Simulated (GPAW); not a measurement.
# Rh (P6_3/mmc) in GPAW: band structure with PBEsol

Aim: the band structure of Rh with PBEsol.

All numbers are computed with GPAW 26.7.0; they aren't measurements. Logs are shortened: lines on timing, memory, paths and dates and some standing lists are left out, and cuts for length are marked. The log counts tension as positive stress, the text compression.

## (1) Starting point

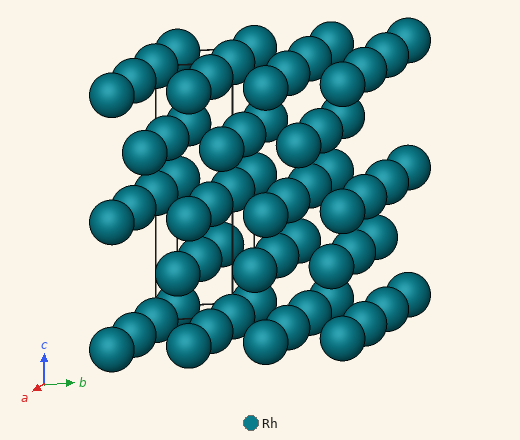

The structure, seen slightly off an axis (rhodium blue).

This isn't the form of Rh at room conditions, which is fcc.

## (2) Band structure, PBEsol

File run.py:

```python
from ase import Atoms
from ase.dft.bandgap import bandgap
from ase.io import write
from ase.units import GPa
from gpaw import GPAW, PW, setup_paths

setup_paths.insert(0, '.')

atoms = Atoms(['Rh', 'Rh', 'Rh', 'Rh'],
              cell=[[2.6917446234, 0.0, 0.0],
                    [-1.3458723117, 2.3311192244, 0.0],
                    [0.0, 0.0, 8.79807013]],
              scaled_positions=[[0.6666666667, 0.3333333333, 0.75],
                                [0.0, 0.0, 0.5],
                                [0.3333333333, 0.6666666667, 0.25],
                                [0.0, 0.0, 0.0]],
              pbc=True)

calc = GPAW(mode=PW(600),
            xc='PBEsol',
            kpts={'size': (8, 8, 2), 'gamma': True},
            occupations={'name': 'fermi-dirac', 'width': 0.05},
            nbands=52,
            convergence={'density': 1e-05, 'energy': 1e-05},
            maxiter=150,
            txt='gpaw.txt')
atoms.calc = calc
energy = atoms.get_potential_energy()
forces = atoms.get_forces()
stress = atoms.get_stress()
calc.write('gs.gpw')
write('result.traj', atoms)
print(f'Energy: {energy:.6f} eV')
print('Forces (eV/A):')
print(forces.round(4))
print('Stress (GPa):', (stress / GPa).round(3))
print('Fermi level:', round(calc.get_fermi_level(), 4), 'eV')
print(f'Gap: {bandgap(calc)[0]:.4f} eV, direct: {bandgap(calc, direct=True)[0]:.4f} eV')

path = atoms.cell.bandpath('GMKGALHA,LM,KH', npoints=80, eps=1e-4)
bs_calc = calc.fixed_density(kpts=path, symmetry='off', nbands=71,
                             convergence={'bands': 'CBM+6.0', 'eigenstates': 1e-6}, txt='bands.txt')
bs = bs_calc.band_structure()
bs.write('bs.json')
print(f'Gap on the path: {bandgap(bs_calc)[0]:.4f} eV')
```

Potentials or basis: PAW data sets generated in the run's folder for this functional, pw.

Command:

```
$ gpaw-setup -f PBEsol Rh
$ OMP_NUM_THREADS=1 python run.py
```

gpaw.txt:

```text
__  _  _
 | _ |_)|_||  |
 |__||  | ||/\| - 26.7.0

Input parameters:
  mode=PW(ecut=600.0),
  convergence={'density': 1e-05, 'energy': 1e-05},
  kpts=MonkhorstPack(size=(8, 8, 2), gamma=True),
  maxiter=150,
  nbands=52,
  occupations=Occupations(name='fermi-dirac', width=0.05),
  xc=XC(name='PBEsol')

Diagonalizing LCAO Hamiltonian
Converting LCAO to pw mode

           Rh

       Rh

        Rh

       Rh

Atoms  # Å, Bohr magnetons
|   | symbol |         x |        y |        z |    initial magnetic moments |
|---|--------|-----------|----------|----------|-----------------------------|
| 0 |     Rh |  1.345872 | 0.777040 | 6.598553 | ( 0.0000,  0.0000,  0.0000) |
| 1 |     Rh |  0.000000 | 0.000000 | 4.399035 | ( 0.0000,  0.0000,  0.0000) |
| 2 |     Rh | -0.000000 | 1.554079 | 2.199518 | ( 0.0000,  0.0000,  0.0000) |
| 3 |     Rh |  0.000000 | 0.000000 | 0.000000 | ( 0.0000,  0.0000,  0.0000) |

Unit cell  # Å
| periodic |         x |        y |        z |  lengths |     angles |
|----------|-----------|----------|----------|----------|------------|
|      yes |  2.691745 | 0.000000 | 0.000000 | 2.691745 |  90.000000 |
|      yes | -1.345872 | 2.331119 | 0.000000 | 2.691745 |  90.000000 |
|      yes |  0.000000 | 0.000000 | 8.798070 | 8.798070 | 120.000000 |

Number of symmetries: 12
Symmetry operations  # r_c * U_cc + t_c -> r_c
|    | kind |            matrix            |
|----|------|------------------------------|
|  0 |  σ   |  1, 1, 0,  0,-1, 0,  0, 0, 1 |
|  1 |  S6  |  1, 1, 0, -1, 0, 0,  0, 0,-1 |
|  2 |  E   |  1, 0, 0,  0, 1, 0,  0, 0, 1 |
|  3 |  C2  |  1, 0, 0, -1,-1, 0,  0, 0,-1 |
|  4 |  C2  |  0, 1, 0,  1, 0, 0,  0, 0,-1 |
|  5 |  C3  |  0, 1, 0, -1,-1, 0,  0, 0, 1 |
|  6 |  S6  |  0,-1, 0,  1, 1, 0,  0, 0,-1 |
|  7 |  σ   |  0,-1, 0, -1, 0, 0,  0, 0, 1 |
|  8 |  σ   | -1, 0, 0,  1, 1, 0,  0, 0, 1 |
|  9 |  i   | -1, 0, 0,  0,-1, 0,  0, 0,-1 |
| 10 |  C3  | -1,-1, 0,  1, 0, 0,  0, 0, 1 |
| 11 |  C2  | -1,-1, 0,  0, 1, 0,  0, 0,-1 |

BZ-sampling:
  Number of BZ points: 128
  Number of IBZ points: 20

  Monkhorst-Pack size: [8, 8, 2]
  Monkhorst-Pack shift: [0.0625, 0.0625, 0.25]

K-points  # in reciprocal-cell coordinates
|     |                                coordinates |     weight |
|-----|--------------------------------------------|------------|
|   0 | (  0.00000000,   0.00000000,   0.00000000) | 0.00781250 |
|   1 | (  0.00000000,   0.00000000,   0.50000000) | 0.00781250 |
|   2 | (  0.12500000,   0.00000000,   0.00000000) | 0.04687500 |
|   3 | (  0.12500000,   0.00000000,   0.50000000) | 0.04687500 |
|   4 | (  0.25000000,  -0.12500000,   0.00000000) | 0.04687500 |
|   5 | (  0.25000000,  -0.12500000,   0.50000000) | 0.04687500 |
|   6 | (  0.25000000,   0.00000000,   0.00000000) | 0.04687500 |
|   7 | (  0.25000000,   0.00000000,   0.50000000) | 0.04687500 |
|   8 | (  0.37500000,  -0.12500000,   0.00000000) | 0.09375000 |
|   9 | (  0.37500000,  -0.12500000,   0.50000000) | 0.09375000 |
| ... |                                            |            |
|  19 | (  0.50000000,   0.50000000,   0.50000000) | 0.02343750 |

Plane wave coefficients: 1895
Cutoff: 600.0 eV

Spin-components: 1 (collinear spins)
Bands:           52
Projectors:      24
Spin-degeneracy: 2
Datatype:        complex128

Parallelization:
  kpt:    1
  domain: 1
  band:   1

Density:
  Valence electrons: 60.0
  Components: 1
  Grid points: [16 16 50]
  Charge: 0.0  # |e|

Potential:
  Grid points: [16 16 50]

species:
  Rh:
    name:    Rhodium
    Z:       45.0
    valence: 15
    core:    30
    charge:  0.0  # [|e|]
    compensation charges:
      type: gauss
      rc: 0.38  # [Å]
      lmax: 2
    cutoffs:
      filter: 2.48  # [Å]
      core: 2.35  # [Å]
    projectors
    | kind |    occ | energy [eV] | rcut [Å] |
    |------|--------|-------------|----------|
    |   5s |  1.000 |      -4.322 |    1.270 |
    |   4p |  6.000 |     -50.387 |    1.381 |
    |   5p |  0.000 |      -0.797 |    1.381 |
    |   4d |  8.000 |      -5.955 |    1.244 |
    |    s |        |      22.889 |    1.270 |
    |    d |        |      21.257 |    1.244 |

    Using partial waves for Rh as LCAO basis

Reference energy: -520278.645784  # eV

eigensolver:
  PPCG
  Converge bands: occupied
  niter=2

density mixing:
  MSR1-Mixer
  Pratt-step length: 0.05
  Maximum mixing coefficient: 0.75
  Old densities: 10
  SVD Regularization: 0.005
  Good broyden scale: 1.0
  Trust region scale: 1.0
  Backstep threshold: 4.0
  History deletion threshold: 6.0
  Fourier metric: weight=20.0, sigma=0.015

occupation numbers:
  Fermi-Dirac:
    width: 0.0500  # eV

poisson solver:
  ecut: 4800.0  # eV

xc functional:
  name: PBEsol with 2 nearest neighbor stencil

convergence criteria:
- Maximum integral of absolute [dens]ity change: 1e-05 electrons / valence electron
- Maximum [total energy] change in last 3 cyles: 1e-05 eV / valence electron
- Maximum integral of absolute [eigenst]ate change: 4e-08 eV^2 / valence electron
maximum number of iterations: 150

SCF iterations
|iter     | |      energy | eigst |  dens |
|---------|-|-------------|-------|-------|
|iter:   1| |  -34.743430 | +0.41 |       |
|iter:   2| |  -34.555196 | -1.60 | -1.14 |
|iter:   3| | -367.324692 | +0.37 | -1.14 |
|iter:   4| |  -49.392319 | +0.18 | -0.13 |
|iter:   5| |  -36.126078 | -0.63 | -0.67 |
|iter:   6| |  -32.586778 | -1.55 | -1.12 |
|iter:   7| |  -32.479923 | -3.14 | -1.71 |
|iter:   8| |  -32.478173 | -3.54 | -2.13 |
|iter:   9| |  -32.506884 | -3.13 | -2.37 |
|iter:  10| |  -32.520434 | -3.25 | -2.49 |
|iter:  11| |  -32.521544 | -4.20 | -3.02 |
|iter:  12| |  -32.521569 | -5.10 | -3.46 |
|iter:  13| |  -32.521575c| -5.76 | -4.15 |
|iter:  14| |  -32.521577c| -6.64 | -4.38 |
|iter:  15| |  -32.521576c| -7.61c| -4.56 |
|iter:  16| |  -32.521577c| -7.80c| -5.06c|

Converged in 16 steps
Energy contributions relative to reference atoms: (reference = -520278.645784)

Energy contributions:
  Kinetic:         -22.928860
  Coulomb:          12.280376
  Zero:             -0.296678
  External:          0.000000
  Xc:              -21.545216
  Entropy:          -0.062397
  Spinorbit:         0.000000
  ----------------------------
  Free energy:     -32.552775
  Extrapolated:    -32.521577

dipole moment: (-8.165377, -14.142847, -26.688866)  # |e|*Ang

Fermi level: 11.696
Eigenvalues  # (at kpt = [0.000, 0.000, 0.000])
| band index |      eig [eV] | occ [0-2] |
|------------|---------------|-----------|
|          0 |       -35.398 |     2.000 |
|        ... |               |           |
|         25 |         9.029 |     2.000 |
|         26 |         9.029 |     2.000 |
|         27 |        10.226 |     2.000 |
|         28 |        10.226 |     2.000 |
|         29 |        10.805 |     2.000 |
|         30 |        10.805 |     2.000 |
[... 8 lines left out ...]
|         39 |        27.676 |     0.000 |
|         40 |        28.807 |     0.000 |
|        ... |               |           |
|         51 |        37.088 |     0.000 |

No gap
No difference between direct/indirect transitions

Forces  # eV/Ang
|        x |       y |        z |
|----------|---------|----------|
| -0.00000 | 0.00000 | -0.00008 |  # Rh   0
|  0.00000 | 0.00000 |  0.00000 |  # Rh   1
| -0.00000 | 0.00000 |  0.00008 |  # Rh   2
|  0.00000 | 0.00000 |  0.00000 |  # Rh   3

Stress tensor  # eV/Ang^3
|        x |        y |        z |
|----------|----------|----------|
| 0.013000 | 0.000000 | 0.000000 |
| 0.000000 | 0.013000 | 0.000000 |
| 0.000000 | 0.000000 | 0.029022 |

# Writing to gs.gpw (mode='')
```

stdout:

```text
Energy: -32.521577 eV
Forces (eV/A):
[[-0.      0.     -0.0001]
 [ 0.      0.      0.    ]
 [-0.      0.      0.0001]
 [ 0.      0.      0.    ]]
Stress (GPa): [2.083 2.083 4.65  0.    0.    0.   ]
Fermi level: 11.6964 eV
Gap: 0.0000 eV, direct: 0.0000 eV
Gap on the path: 0.0000 eV
```

It took 2 min on 1 thread of Arm Neoverse V2, shared host; peak memory 0.42 GiB.

What came out:

```yaml
Free_energy: -32.5528 eV
Pressure: -2.9 GPa
Band_gap_along_the_path: none (metal or under the smearing width)
```

Levels at the corners of the path, in eV from the Fermi level:
| point | band 26 | band 27 | band 28 | band 29 | band 30 | band 31 | band 32 | band 33 | band 34 | band 35 |
| --- | --- | --- | --- | --- | --- | --- | --- | --- | --- | --- |
| Γ | -2.67 | -2.67 | -1.47 | -1.47 | -0.89 | -0.89 | -0.38 | -0.38 | 0.38 | 0.38 |
| M | 0.51 | 0.52 | 0.56 | 0.63 | 0.79 | 0.79 | 0.82 | 1.13 | 2.16 | 4.22 |
| K | -1.82 | -0.81 | -0.81 | -0.10 | 0.04 | 0.04 | 0.24 | 6.47 | 6.47 | 6.62 |
| Γ | -2.67 | -2.67 | -1.47 | -1.47 | -0.89 | -0.89 | -0.38 | -0.38 | 0.38 | 0.38 |
| A | -2.89 | -1.21 | -1.21 | -1.17 | -1.17 | -1.17 | -1.17 | 0.04 | 0.04 | 0.04 |
| L | -1.05 | -0.15 | -0.15 | 0.55 | 0.55 | 0.77 | 0.77 | 2.78 | 2.78 | 4.16 |
| H | -1.82 | -1.13 | -1.13 | 0.08 | 0.08 | 0.32 | 0.32 | 6.79 | 6.79 | 6.97 |
| A | -2.89 | -1.21 | -1.21 | -1.17 | -1.17 | -1.17 | -1.17 | 0.04 | 0.04 | 0.04 |
| L | -1.05 | -0.15 | -0.15 | 0.55 | 0.55 | 0.77 | 0.77 | 2.78 | 2.78 | 4.16 |
| M | 0.51 | 0.52 | 0.56 | 0.63 | 0.79 | 0.79 | 0.82 | 1.13 | 2.16 | 4.22 |
| K | -1.82 | -0.81 | -0.81 | -0.10 | 0.04 | 0.04 | 0.24 | 6.47 | 6.47 | 6.62 |
| H | -1.82 | -1.13 | -1.13 | 0.08 | 0.08 | 0.32 | 0.32 | 6.79 | 6.79 | 6.97 |

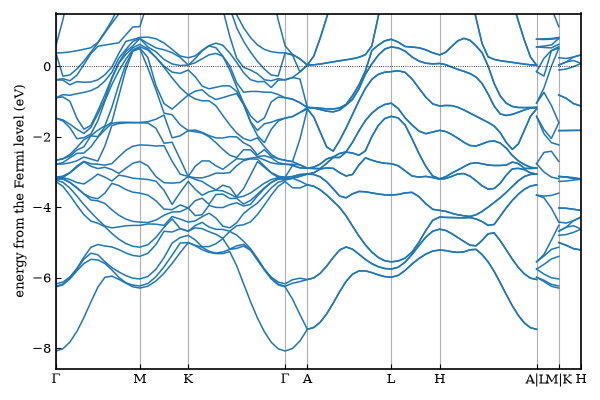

Bands along the path. Deeper bands lie below the picture.

## (3) The reference run

An earlier run on the cell as given: functional PBEsol; potentials or basis PAW data sets generated in the run's folder for this functional; cutoff 600 eV; basis pw; k mesh 11 × 11 × 3; occupations fermi-dirac, width 0.05 eV; no spin polarisation.

* Pressure: -3.3 GPa
* Band gap on the k mesh: none (metal or under the smearing width)
